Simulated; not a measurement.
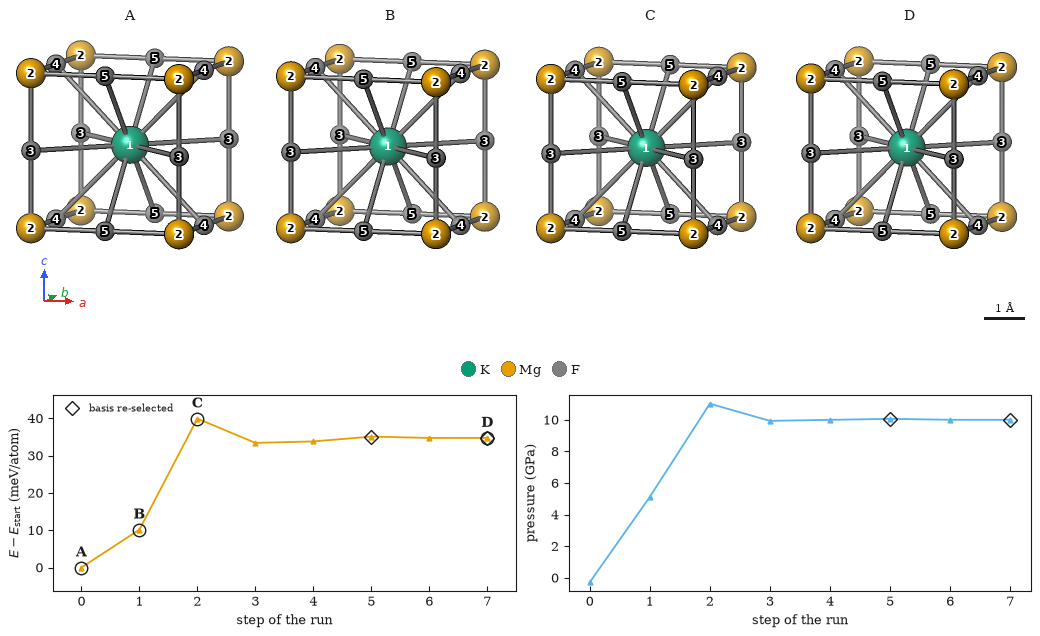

Frames of a relaxation of a crystal of KMgF3 (set up in Pm-3m), marked on the history of the run. A ball-and-stick model of the cell of the calculation, seen slightly off an axis.

The run lets cell and atoms move.

Theory: Kohn-Sham DFT of a periodic cell, r2SCAN, built-in PAW.

Input file:
```yaml
crystal:
  lattice:
    - [3.9859, 0.0, 0.0]
    - [0.0, 3.9859, 0.0]
    - [0.0, 0.0, 3.9859]
  atoms:
    - { symbol: K, position: [0.5, 0.5, 0.5] }
    - { symbol: Mg, position: [0.0, 0.0, 0.0] }
    - { symbol: F, position: [0.0, 0.0, 0.5] }
    - { symbol: F, position: [0.0, 0.5, 0.0] }
    - { symbol: F, position: [0.5, 0.0, 0.0] }
hamiltonian:
  xc: r2scan
  pseudopotentials: { kind: paw }
kpoints:
  mp_grid: { grid: [7, 7, 7] }
scf:
  occupations: { method: fermi_dirac, width: 0.05 }
output:
  forces: true
  stress: true
  eigenvalues: true
relax:
  f_tol: 0.01
  max_steps: 40
  cell: { stress_tol: 0.05, p_target: 10.0 }
```

Launched with:
```bash
dft run input.yaml --threads 2 --pin off --max-ram 5632MiB --backend cpu --events-out ev --progress --plain --runs-dir out
```

Question: Describe the path.

Answer: Over 5 accepted moves (7 points after the start) the energy rises by 34.7 meV per atom. With the target pressure of 10 GPa, the enthalpy E + pV changes by −44.6 meV per atom. All forces vanish by symmetry, so only the cell relaxes. The pressure goes from −0.29 to 10.00 GPa. The SCF was repeated twice at an unchanged geometry on a basis and grid sized afresh for the cell, which shifted the energy by 1.3 meV per atom at most. No atom moves by more than 0.005 Å relative to the cell. Cell: a = b = c 3.986 → 3.848 Å (−3.5 %). Volume −10.0 %. Some distances before and after: K1–Mg2 3.452 → 3.332 Å, K1–F3 2.818 → 2.721 Å, Mg2–F3 1.993 → 1.924 Å. The space group stays Pm-3m (No. 221). Energy changes below include the shifts from bases selected anew. From step 0 to 1: volume −6.0 %, energy +10.1 meV per atom. From step 1 to 2: volume −5.1 %, energy +29.8 meV per atom. From step 2 to 7: volume +0.9 %, energy −5.2 meV per atom.

The r2SCAN cell relaxation behind this (5 atoms in its input) took 16 s (wall time) on 2 threads of Arm Neoverse V2, with a peak memory of 0.45 GiB. The host was shared with other jobs. The program was a development build.
